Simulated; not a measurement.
## MoSe2: a failed or faulty run and its cure

System: MoSe2 (slab, 9 atoms in the cell).
Method of run 1: DFT, LDA, plane waves, PAW, no spin polarisation.

The structure derives from an entry of the Crystallography Open Database. The run did not end well. Text and figures count atoms from 1; the logs count them from 0 in places.

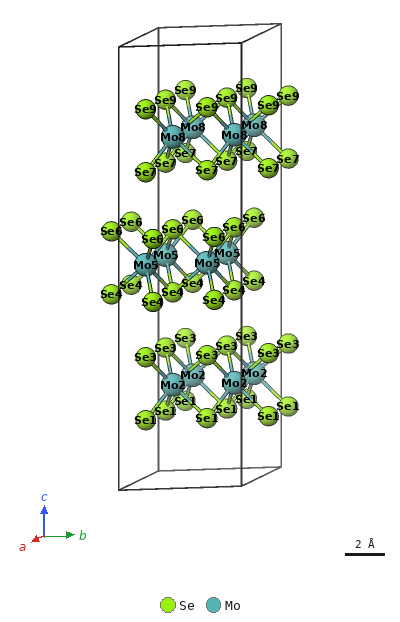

The structure (ball-and-stick view of the 2 × 2 repeat of the cell, with the vacuum cut short, seen slightly off an axis; bonded neighbours outside the cell are drawn too; atoms are numbered from 1 in the order of the input). An atom can appear more than once, as a periodic image. Near neighbours in the periodic cell (some may lie outside the picture): Se has 3 Mo at 2.52 Å; Mo has 6 Se at 2.52 Å.

**Input, run 1**
```yaml
crystal:
  lattice:
    - [3.2693322436, 0.0, 0.0]
    - [-1.6346661218, 2.8313247764, 0.0]
    - [0.0, 0.0, 31.4378149134]
  atoms:
    - { symbol: Se, position: [0.6666666667, 0.3333333333, 0.2385661987] }
    - { symbol: Mo, position: [0.3333333333, 0.6666666667, 0.2915058788] }
    - { symbol: Se, position: [0.6666666667, 0.3333333333, 0.3444455589] }
    - { symbol: Se, position: [0.3333333333, 0.6666666667, 0.4470603199] }
    - { symbol: Mo, position: [0.6666666667, 0.3333333333, 0.5] }
    - { symbol: Se, position: [0.3333333333, 0.6666666667, 0.5529396801] }
    - { symbol: Se, position: [0.6666666667, 0.3333333333, 0.6555544411] }
    - { symbol: Mo, position: [0.3333333333, 0.6666666667, 0.7084941212] }
    - { symbol: Se, position: [0.6666666667, 0.3333333333, 0.7614338013] }
basis:
  ecutwfc: 420
kpoints:
  mp_grid: { grid: [9, 9, 1] }
hamiltonian:
  xc: lda
scf:
  occupations: { method: gaussian, width: 0.05 }
  max_iter: 2
output:
  forces: true
  eigenvalues: true
  stress: true
efield:
  axis: 3
  dipole_correction: true
  ramp_width: 0.04
```

Command:
```bash
dft run input.yaml --threads 2 --pin off --max-ram 5120MiB --backend cpu --events-out ev --progress --plain --runs-dir out
```

Hardware: 2 threads of Intel Xeon (Granite Rapids), 192 GiB of memory available, shared host.

**Output, shortened to warnings, some set-up lines, iterations and results (run 1)**
```
WARN: efield: at this solve's end the planar-averaged density reaches 4.34e-5 e/Å³ inside the ramp window [0.9482, 0.0518] (bound 1e-5 e/Å³), and -3.87e-5 e/Å³ on another of its planes; by the running means of the window's planes the mean density over a ramp is at most 1.08e-5 e/Å³, which is held to the bound (the quickstart, § The vacuum guard, A window that rings); the window's nearer edge …
Error: did not converge after 2 iterations: dr2 = 6.46e-2 (threshold 1.00e-7), under the density mixer `msr1`, which `scf.mixing.algorithm: auto` chose by the deck's other keys (type `scf.mixing.algorithm: msr1` to keep it); raise `scf.max_iter`, which need not help a stalled SCF, or adjust the mixing (`scf.mixing`) or, under a smearing, its width (`scf.occupations.width`, in either direction: …
Basis set: ecut = 420 eV, 5817 PW (Γ)
Symmetry: 6 space group operations
k-points: 12 of 81 (time reversal used)
Initial density: superposition of atomic densities (neutral atoms: chi_scale 0, normalization atom), corrected by the library's trained network
[...]
SCF iter   1: F=—  HF=-46834.536109 eV  |F-HF|=—  |Δ(HF+E_count)|=         —  Δρ=6.14e-3  dr2=1.96e-1  ethr=1.77e-3  p=0.000 e·Å  D=2.84e-13 V/Å  ΔV_dip=-0.00 eV  …
SCF iter   2: F=—  HF=-46834.527316 eV  |F-HF|=—  |Δ(HF+E_count)|=   8.79e-3  Δρ=3.34e-3  dr2=6.46e-2  ethr=1.42e-4  p=0.000 e·Å  D=1.29e-8 V/Å  ΔV_dip=-0.00 eV  …
WARN: efield: at this solve's end the planar-averaged density reaches 4.34e-5 e/Å³ inside the ramp window [0.9482, 0.0518] (bound 1e-5 e/Å³), and -3.87e-5 e/Å³ on another of its planes; by the running means of the window's planes the mean density over a ramp is at most 1.08e-5 e/Å³, which is held …
Error: did not converge after 2 iterations: dr2 = 6.46e-2 (threshold 1.00e-7), under the density mixer `msr1`, which `scf.mixing.algorithm: auto` chose by the deck's other keys (type `scf.mixing.algorithm: msr1` to keep it); raise `scf.max_iter`, which need not help a stalled SCF, or adjust the …
```

> What went wrong, and how is the input to be mended?

This input holds a deliberate fault: too few SCF iterations. The cap is below what the field needs. The run did not converge: “did not converge after 2 iterations: dr2 = 6.46e-2 (threshold 1.00e-7), under the density mixer `msr1`, which `scf.mixing.algorithm: auto` chose by the deck's other keys (type `scf.mixing.algorithm: msr1` to keep it) …” Its last values are not results. The program warns: the density in the vacuum is higher than it should be, so vacuum levels may be off.

A run of the same system that converges differs from this input as follows (lines with − go, lines with + come):
```diff
-  max_iter: 2
```

**Output, shortened to warnings, some set-up lines, iterations and results (run 2)**
```
Basis set: ecut = 420 eV, 5817 PW (Γ)
Symmetry: 6 space group operations
k-points: 12 of 81 (time reversal used)
Initial density: superposition of atomic densities (neutral atoms: chi_scale 0, normalization atom), corrected by the library's trained network
[...]
SCF iter   1: F=—  HF=-46834.539061 eV  |F-HF|=—  |Δ(HF+E_count)|=         —  Δρ=6.05e-3  dr2=1.96e-1  ethr=1.77e-3  p=0.000 e·Å  D=2.84e-13 V/Å  ΔV_dip=-0.00 eV  …
SCF iter   2: F=—  HF=-46834.527879 eV  |F-HF|=—  |Δ(HF+E_count)|=   1.12e-2  Δρ=3.36e-3  dr2=6.62e-2  ethr=1.42e-4  p=0.000 e·Å  D=9.78e-6 V/Å  ΔV_dip=-0.00 eV  …
SCF iter   3: F=—  HF=-46834.522916 eV  |F-HF|=—  |Δ(HF+E_count)|=   4.96e-3  Δρ=2.12e-3  dr2=6.20e-3  ethr=4.80e-5  p=-0.000 e·Å  D=-9.41e-6 V/Å  ΔV_dip=0.00 eV  …
SCF iter   4: F=—  HF=-46834.523448 eV  |F-HF|=—  |Δ(HF+E_count)|=   5.31e-4  Δρ=5.05e-4  dr2=7.47e-4  ethr=4.49e-6  p=0.000 e·Å  D=7.67e-6 V/Å  ΔV_dip=-0.00 eV  …
SCF iter   5: F=—  HF=-46834.523445 eV  |F-HF|=—  |Δ(HF+E_count)|=   2.74e-6  Δρ=1.53e-4  dr2=1.06e-4  ethr=5.42e-7  p=-0.000 e·Å  D=-2.98e-6 V/Å  ΔV_dip=0.00 eV  …
SCF iter   6: F=—  HF=-46834.523450 eV  |F-HF|=—  |Δ(HF+E_count)|=   5.00e-6  Δρ=5.66e-5  dr2=1.42e-5  ethr=7.68e-8  p=0.000 e·Å  D=1.09e-6 V/Å  ΔV_dip=-0.00 eV  …
SCF iter   7: F=—  HF=-46834.523445 eV  |F-HF|=—  |Δ(HF+E_count)|=   5.02e-6  Δρ=1.97e-5  dr2=3.09e-6  ethr=1.03e-8  p=-0.000 e·Å  D=-1.42e-6 V/Å  ΔV_dip=0.00 eV  …
SCF iter   8: F=—  HF=-46834.523446 eV  |F-HF|=—  |Δ(HF+E_count)|=   1.26e-6  Δρ=1.27e-5  dr2=1.46e-6  ethr=2.24e-9  p=0.000 e·Å  D=1.23e-6 V/Å  ΔV_dip=-0.00 eV  …
SCF iter   9: F=-46834.523446 eV  HF=-46834.523446 eV  |F-HF|=5.07e-8  |Δ(HF+E_count)|=   1.75e-7  Δρ=3.71e-6  dr2=9.19e-8  ethr=7.25e-11  p=-0.000 e·Å  D=-1.34e-7 V/Å  …
SCF 1 converged in 9 iterations: F = -46834.523446 eV  dr2 = 9.19e-8
SCF converged after 9 iterations
Free energy (F): -46834.523446 eV
Harris-Foulkes:  -46834.523446 eV  (|F-HF|=5.07e-8)
Internal energy: -46834.523446 eV  (E = F + TS)
E sigma→0 (E₀):  -46834.523446 eV
Fermi energy:    6.042358 eV
Dipole field:    D = 0.000002 V/Å  (p = 0.000003 e·Å, saw-weighted, corrected)
Work function:   Φ+ = 4.7543 eV   Φ− = 4.7544 eV
Levels:          The Fermi level and band energies are counted from a zero that moves with the ramp; work functions are not
--- Per-component energies (eV) ---
  E_band       = -3387.970851
  E_kinetic    = 2045.577980
  E_local      = -165761.458966  (includes V_loc(G=0)·N_el)
  E_nonlocal   = -3088.985459
  E_hartree    = 81931.109329
  E_xc         = -1172.824921
  E_vxc        = -1282.114002  (∫ρ·V_xc dr)
  E_paw        = -20231.157616  (= ΣΔE_a)
  E_vpaw       = 836.740914  (= ΣTr[D̂ρ^β])
  E_aug_tail   = -0.003587  (compensation charges beyond the density's cutoff)
  E_efield     = 0.000000  (sawtooth field / dipole correction)
  E_vefield    = 0.000000  (∫n·V_field dr)
  E_ewald      = 59428.497170
  E_core_change = 14.722622  (= ΣΔE_core)
  E_smearing   = -0.000000  (= −TS)
  E_closure    = -0.000000  (closes the sum)
  Σ components = -46834.523446   (vs F -46834.523446, Δ=0.00e0)
--- Forces (eV/Å), atoms counted from 1 ---
  atom   1  Se     0.00000000    -0.00000000     0.30050137
  atom   2  Mo    -0.00000000     0.00000000    -0.03484554
  atom   3  Se    -0.00000000    -0.00000000    -0.20042012
  atom   4  Se     0.00000000     0.00000000     0.20247463
  atom   5  Mo     0.00000000     0.00000000    -0.00000081
  atom   6  Se    -0.00000000     0.00000000    -0.20247421
  atom   7  Se     0.00000000    -0.00000000     0.20041988
  atom   8  Mo     0.00000000     0.00000000     0.03484486
  atom   9  Se    -0.00000000    -0.00000000    -0.30050017
  max |Σ_I F_I| component: 1.02e-7 eV/Å
--- Stress (GPa, compression-positive) ---
       -1.535609      -0.000000      -0.000000
        0.000000      -1.535609      -0.000000
       -0.000000       0.000000      -1.760781
  P = ⅓ Tr σ = -1.6107 GPa (-16.107 kbar)
```

**The two runs side by side**

```tsv
quantity	run 1	run 2
outcome	not converged	converged
free energy per atom (eV)	–	−5203.8359
gap on the mesh (eV)	–	1.14
work function (eV)	–	4.75
largest force (eV/Å)	–	0.301
SCF iterations	–	9
irreducible k-points	–	12
plane waves at Γ	–	5817
wall time (shared host)	5.3 s	9.3 s
```
